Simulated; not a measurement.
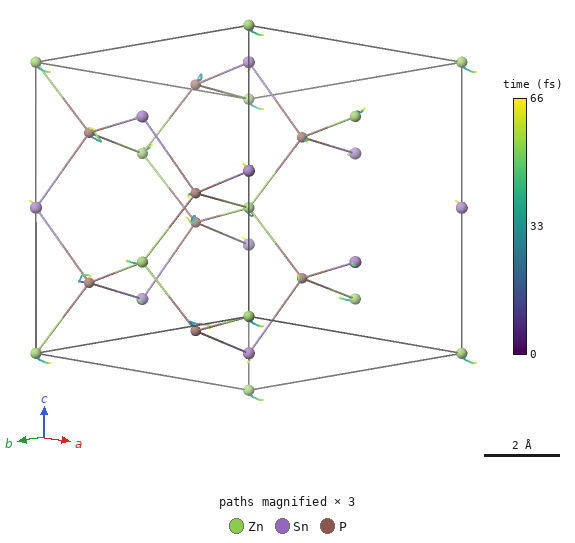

Molecular dynamics of a 16-atom cell of ZnSnP2 (set up in I-42d), 66 fs long. Lines trace each atom's path, coloured by time; spheres stand at the starting positions. The excursions are magnified 3 times. Seen from a free direction in the simulation cell.

Method: DFT PBE, scalar-relativistic, plane waves, PAW. Run with plane-wave cutoff 420 eV; k-point mesh 2 × 2 × 2; Fermi-Dirac smearing 0.0388 eV; volume 1.01 times that of the reference crystal; Langevin thermostat (NVT); set temperature 450 K; time step 3 fs; friction 0.05 per fs.

Question: Describe the motion.

Answer: In the second half of the run the atoms are, in the root-mean-square, this far from where they began (common drift taken out): Zn 0.11 Å, P 0.11 Å, Sn 0.06 Å. The run lasts only 66 fs, too short to tell vibration from diffusion. Over the second half the temperature averages 424 K (spread ±50 K). The potential energy is still drifting at the end, so the run hasn't reached equilibrium. The potential energy in the second half lies on average 40.0 meV per atom above the first frame. The mean pressure there is 2.0 GPa.

The PBE dynamics run behind this (16 atoms in its input) took 81 s of wall time on 4 threads (processor not recorded). The command was `dft run input.yaml --threads 4 --pin off --max-ram 5120MiB --backend cpu --events-out ev --progress --plain --runs-dir out`. The program was a development build.
